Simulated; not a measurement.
## C₁₁O: geometry relaxation (part 3 of 3)

C₁₁O (slab, 12 atoms in the cell); DFT PBE+D3(BJ), scalar-relativistic, plane waves, PAW, no spin polarisation; cutoff 420 eV, 12×12×1 k-mesh, Gaussian smearing of 0.1 eV. The structure derives from a Materials Project entry. The input holds or restrains some coordinates. It belongs to a series of runs on one base structure; here: CO put at a hollow C-C site.

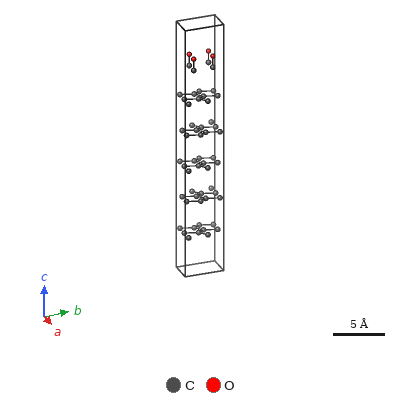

The geometry at step 16 of the log (ball-and-stick view of the 2 × 2 repeat of the cell, with the vacuum cut short, seen slightly off an axis).

### Trajectory as extended XYZ, continued
```
12
Lattice="2.4655 0.0000 0.0000 -1.2328 2.1341 0.0000 0.0000 0.0000 33.7480" Properties=species:S:1:pos:R:3:forces:R:3 step=12 energy=-3326.26752
C     0.0000    0.3556    8.5000    0.0000   0.0197   0.0007
C     0.0000    1.7786    8.5000    0.0000  -0.0197   0.0007
C     1.2328    0.3556   11.8995    0.0000  -0.0039  -0.0485
C     1.2328    1.7786   11.8995    0.0000   0.0039  -0.0485
C     0.0000    0.3556   15.0991    0.0000   0.0145   0.0039
C     0.0000    1.7786   15.0991    0.0000  -0.0145   0.0039
C     1.2328    0.3553   18.3058    0.0000   0.0036   0.0059
C     1.2328    1.7788   18.3058    0.0000  -0.0036   0.0059
C     0.0000    0.3554   21.5416    0.0000  -0.0064   0.0169
C     0.0000    1.7787   21.5416    0.0000   0.0064   0.0169
C     1.2328    1.0671   24.5811    0.0000   0.0000   0.0303
O     1.2328    1.0671   25.7152    0.0000   0.0000   0.0121
12
Lattice="2.4655 0.0000 0.0000 -1.2328 2.1341 0.0000 0.0000 0.0000 33.7480" Properties=species:S:1:pos:R:3:forces:R:3 step=13 energy=-3326.27913
C     0.0000    0.3556    8.5000    0.0000   0.0177   0.0008
C     0.0000    1.7786    8.5000    0.0000  -0.0177   0.0008
C     1.2328    0.3556   11.8995    0.0000  -0.0032  -0.0367
C     1.2328    1.7786   11.8995    0.0000   0.0032  -0.0367
C     0.0000    0.3556   15.1361    0.0000   0.0147   0.0054
C     0.0000    1.7786   15.1361    0.0000  -0.0147   0.0054
C     1.2328    0.3553   18.3848    0.0000   0.0102   0.0102
C     1.2328    1.7789   18.3848    0.0000  -0.0102   0.0102
C     0.0000    0.3554   21.6869    0.0000   0.0026   0.0093
C     0.0000    1.7788   21.6869    0.0000  -0.0026   0.0093
C     1.2328    1.0671   24.7763    0.0000   0.0000  -0.0195
O     1.2328    1.0671   25.9101    0.0000   0.0000   0.0416
12
Lattice="2.4655 0.0000 0.0000 -1.2328 2.1341 0.0000 0.0000 0.0000 33.7480" Properties=species:S:1:pos:R:3:forces:R:3 step=14 energy=-3326.28555
C     0.0000    0.3556    8.5000    0.0000   0.0171   0.0009
C     0.0000    1.7786    8.5000    0.0000  -0.0171   0.0009
C     1.2328    0.3556   11.8995    0.0000  -0.0025  -0.0221
C     1.2328    1.7786   11.8995    0.0000   0.0025  -0.0221
C     0.0000    0.3556   15.1895    0.0000   0.0143   0.0088
C     0.0000    1.7786   15.1895    0.0000  -0.0143   0.0088
C     1.2328    0.3552   18.5097    0.0000   0.0115  -0.0092
C     1.2328    1.7789   18.5097    0.0000  -0.0115  -0.0092
C     0.0000    0.3554   21.8069    0.0000   0.0047   0.0231
C     0.0000    1.7788   21.8069    0.0000  -0.0047   0.0231
C     1.2328    1.0671   24.9714    0.0000   0.0000  -0.1295
O     1.2328    1.0671   26.1044    0.0000   0.0000   0.1265
12
Lattice="2.4655 0.0000 0.0000 -1.2328 2.1341 0.0000 0.0000 0.0000 33.7480" Properties=species:S:1:pos:R:3:forces:R:3 step=15 energy=-3326.28281 accepted=F
C     0.0000    0.3556    8.5000    0.0000   0.0088   0.0013
C     0.0000    1.7786    8.5000    0.0000  -0.0088   0.0013
C     1.2328    0.3556   11.8995    0.0000  -0.0019  -0.0043
C     1.2328    1.7786   11.8995    0.0000   0.0019  -0.0043
C     0.0000    0.3556   15.2775    0.0000   0.0095  -0.0340
C     0.0000    1.7785   15.2775    0.0000  -0.0095  -0.0340
C     1.2328    0.3552   18.5011    0.0000   0.0262   0.0486
C     1.2328    1.7790   18.5011    0.0000  -0.0262   0.0486
C     0.0000    0.3553   21.9994    0.0000   0.0199  -0.0278
C     0.0000    1.7788   21.9994    0.0000  -0.0199  -0.0278
C     1.2328    1.0671   25.0677    0.0000   0.0000  -0.0725
O     1.2328    1.0671   26.2010    0.0000   0.0000   0.1046
12
Lattice="2.4655 0.0000 0.0000 -1.2328 2.1341 0.0000 0.0000 0.0000 33.7480" Properties=species:S:1:pos:R:3:forces:R:3 step=16 energy=-3326.28791
C     0.0000    0.3556    8.5000    0.0000   0.0152   0.0010
C     0.0000    1.7786    8.5000    0.0000  -0.0152   0.0010
C     1.2328    0.3556   11.8995    0.0000  -0.0020  -0.0211
C     1.2328    1.7786   11.8995    0.0000   0.0020  -0.0211
C     0.0000    0.3556   15.1938    0.0000   0.0109   0.0117
C     0.0000    1.7785   15.1938    0.0000  -0.0109   0.0117
C     1.2328    0.3552   18.5319    0.0000   0.0118   0.0020
C     1.2328    1.7789   18.5319    0.0000  -0.0118   0.0020
C     0.0000    0.3554   21.8995    0.0000   0.0072   0.0006
C     0.0000    1.7788   21.8995    0.0000  -0.0072   0.0006
C     1.2328    1.0671   25.0181    0.0000   0.0000  -0.0004
O     1.2328    1.0671   26.1521    0.0000   0.0000   0.0121
12
Lattice="2.4655 0.0000 0.0000 -1.2328 2.1341 0.0000 0.0000 0.0000 33.7480" Properties=species:S:1:pos:R:3:forces:R:3 step=17 energy=-3326.28919
C     0.0000    0.3556    8.5000    0.0000   0.0129   0.0014
C     0.0000    1.7786    8.5000    0.0000  -0.0129   0.0014
C     1.2328    0.3556   11.8995    0.0000  -0.0017  -0.0042
C     1.2328    1.7786   11.8995    0.0000   0.0017  -0.0042
C     0.0000    0.3557   15.2797    0.0000   0.0060  -0.0138
C     0.0000    1.7785   15.2797    0.0000  -0.0060  -0.0138
C     1.2328    0.3553   18.5786    0.0000   0.0121   0.0125
C     1.2328    1.7789   18.5786    0.0000  -0.0121   0.0125
C     0.0000    0.3554   21.9615    0.0000   0.0082   0.0037
C     0.0000    1.7788   21.9615    0.0000  -0.0082   0.0037
C     1.2328    1.0671   25.1145    0.0000   0.0000   0.0575
O     1.2328    1.0671   26.2491    0.0000   0.0000  -0.0566
12
Lattice="2.4655 0.0000 0.0000 -1.2328 2.1341 0.0000 0.0000 0.0000 33.7480" Properties=species:S:1:pos:R:3:forces:R:3 step=18 energy=-3326.29056
C     0.0000    0.3556    8.5000    0.0000   0.0128   0.0013
C     0.0000    1.7786    8.5000    0.0000  -0.0128   0.0013
C     1.2328    0.3556   11.8995    0.0000  -0.0010   0.0004
C     1.2328    1.7786   11.8995    0.0000   0.0010   0.0004
C     0.0000    0.3557   15.3057    0.0000   0.0020   0.0001
C     0.0000    1.7784   15.3057    0.0000  -0.0020   0.0001
C     1.2328    0.3553   18.6984    0.0000   0.0058  -0.0039
C     1.2328    1.7789   18.6984    0.0000  -0.0058  -0.0039
C     0.0000    0.3554   22.0916    0.0000   0.0037   0.0011
C     0.0000    1.7787   22.0916    0.0000  -0.0037   0.0011
C     1.2328    1.0671   25.2405    0.0000   0.0000  -0.0700
O     1.2328    1.0671   26.3740    0.0000   0.0000   0.0721
12
Lattice="2.4655 0.0000 0.0000 -1.2328 2.1341 0.0000 0.0000 0.0000 33.7480" Properties=species:S:1:pos:R:3:forces:R:3 step=19 energy=-3326.29064
C     0.0000    0.3556    8.5000    0.0000   0.0125   0.0013
C     0.0000    1.7786    8.5000    0.0000  -0.0125   0.0013
C     1.2328    0.3556   11.8995    0.0000  -0.0010  -0.0016
C     1.2328    1.7786   11.8995    0.0000   0.0010  -0.0016
C     0.0000    0.3557   15.2937    0.0000   0.0006   0.0006
C     0.0000    1.7784   15.2937    0.0000  -0.0006   0.0006
C     1.2328    0.3553   18.6776    0.0000   0.0039   0.0001
C     1.2328    1.7788   18.6776    0.0000  -0.0039   0.0001
C     0.0000    0.3554   22.0869    0.0000   0.0031   0.0008
C     0.0000    1.7787   22.0869    0.0000  -0.0031   0.0008
C     1.2328    1.0671   25.2509    0.0000   0.0000  -0.0112
O     1.2328    1.0671   26.3850    0.0000   0.0000   0.0088
12
Lattice="2.4655 0.0000 0.0000 -1.2328 2.1341 0.0000 0.0000 0.0000 33.7480" Properties=species:S:1:pos:R:3:forces:R:3 step=20 energy=-3326.29064
C     0.0000    0.3556    8.5000    0.0000   0.0125   0.0012
C     0.0000    1.7786    8.5000    0.0000  -0.0125   0.0012
C     1.2328    0.3556   11.8995    0.0000  -0.0010  -0.0015
C     1.2328    1.7786   11.8995    0.0000   0.0010  -0.0015
C     0.0000    0.3557   15.2937    0.0000   0.0006   0.0007
C     0.0000    1.7784   15.2937    0.0000  -0.0006   0.0007
C     1.2328    0.3553   18.6776    0.0000   0.0039   0.0000
C     1.2328    1.7788   18.6776    0.0000  -0.0039   0.0000
C     0.0000    0.3554   22.0869    0.0000   0.0031   0.0008
C     0.0000    1.7787   22.0869    0.0000  -0.0031   0.0008
C     1.2328    1.0671   25.2509    0.0000   0.0000  -0.0112
O     1.2328    1.0671   26.3850    0.0000   0.0000   0.0088
```

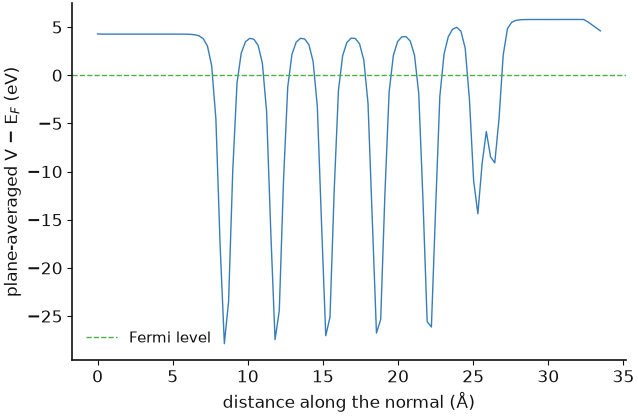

Plane average of the electrostatic potential energy of an electron across the cell, from the Fermi level. The vacuum level lies 5.79 eV above the Fermi level on the upper side and 4.27 eV on the lower.

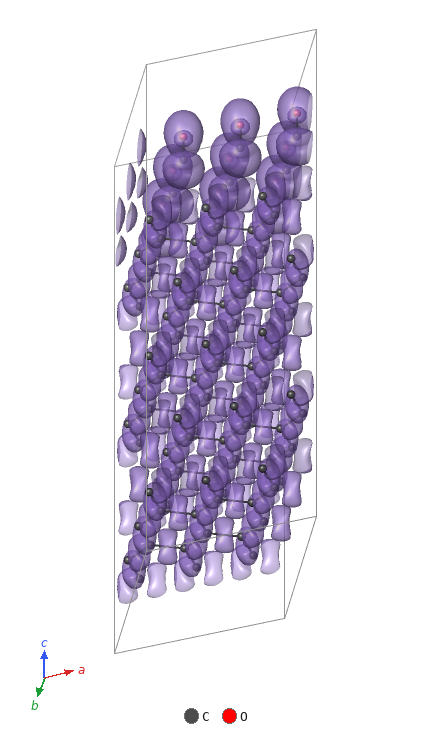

Isosurface of the electron localisation function at 0.7 (purple), seen at an oblique angle. Only the valence region is drawn (cores and ρ < 0.01 e/Å³ removed). Sticks mark near contacts. Counts are for one cell; the picture repeats the cell along the surface. Along the contacts the grid gives the following. C–O (1.13 Å): the ELF peaks at about 0.85 between the atoms (inside overlapping PAW spheres, so only a guide); a double or triple bond. In a PAW calculation such maps are meaningful between the atoms, not at the nuclei.

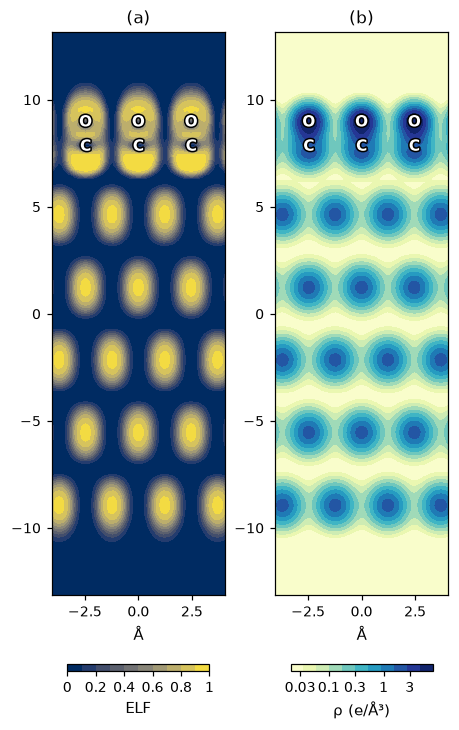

(a) electron localisation function; (b) valence electron density on the (010) plane of the calculation cell, a cut from vacuum to vacuum. Atoms in the plane: C and O. C–O (1.13 Å): the density is about 4.1 e/Å³ at the midpoint; the ELF peaks at about 0.85 between the atoms (inside overlapping PAW spheres, so only a guide); a double or triple bond. The density dies away to nearly zero in the vacuum.

This output came from the following input.

### Input file
```yaml
crystal:
  lattice:
    - [2.4655379961, 0.0, 0.0]
    - [-1.2327689981, 2.1341461166, 0.0]
    - [0.0, 0.0, 33.7479673684]
  atoms:
    - { symbol: C, position: [0.0833101797, 0.1666203594, 0.2518670208] }
    - { symbol: C, position: [0.4166898203, 0.8333796406, 0.2518670208] }
    - { symbol: C, position: [0.5833101797, 0.1666203594, 0.3525999904] }
    - { symbol: C, position: [0.9166898203, 0.8333796406, 0.3525999904] }
    - { symbol: C, position: [0.0833101797, 0.1666203594, 0.4533305226] }
    - { symbol: C, position: [0.4166898203, 0.8333796406, 0.4533305226] }
    - { symbol: C, position: [0.5833101797, 0.1666203594, 0.5540634922] }
    - { symbol: C, position: [0.9166898203, 0.8333796406, 0.5540634922] }
    - { symbol: C, position: [0.0833101797, 0.1666203594, 0.6547940244] }
    - { symbol: C, position: [0.4166898203, 0.8333796406, 0.6547940244] }
    - { symbol: C, position: [0.75, 0.5, 0.6749433861] }
    - { symbol: O, position: [0.75, 0.5, 0.7090195124] }
basis:
  ecutwfc: 420
kpoints:
  mp_grid: { grid: [12, 12, 1] }
hamiltonian:
  xc: pbe
  dispersion: d3bj
scf:
  occupations: { method: gaussian, width: 0.1 }
output:
  forces: true
  eigenvalues: true
  write_density: true
  write_potential: true
  elf: true
  volumetric_format: npy
relax:
  adjacent_minimum: "off"
  f_tol: 0.03
  max_steps: 70
  constraints: [{ sites: [0, 1, 2, 3] }]
efield:
  axis: 3
  dipole_correction: true
  ramp_width: 0.04
```

Launch command:
```bash
dft run input.yaml --threads 1 --pin off --max-ram 2560MiB --backend cpu --events-out ev --progress --plain --runs-dir out
```

### Key numbers

- outcome: converged under the restraints of the input
- electrons treated: 50
- free energy: −3326.2906 eV
- work function, top face: 5.79 eV
- work function, bottom face: 4.27 eV
- Fermi energy: 2.058 eV
- gap on the k-point mesh: none (metallic)
- final volume: 177.58 Å³
- work function (upper face): 5.79 eV
- largest force (length of the vector) at the end, held atoms and coordinates included: 0.013 eV/Å
- hardware: 1 thread of AMD EPYC (Zen 5), 32 GiB of memory available, shared host
- wall time: 4.5 min
- peak memory: 0.59 GiB

### Notes

Notes on the run: the exchange-correlation potential is rough where the density is thin.
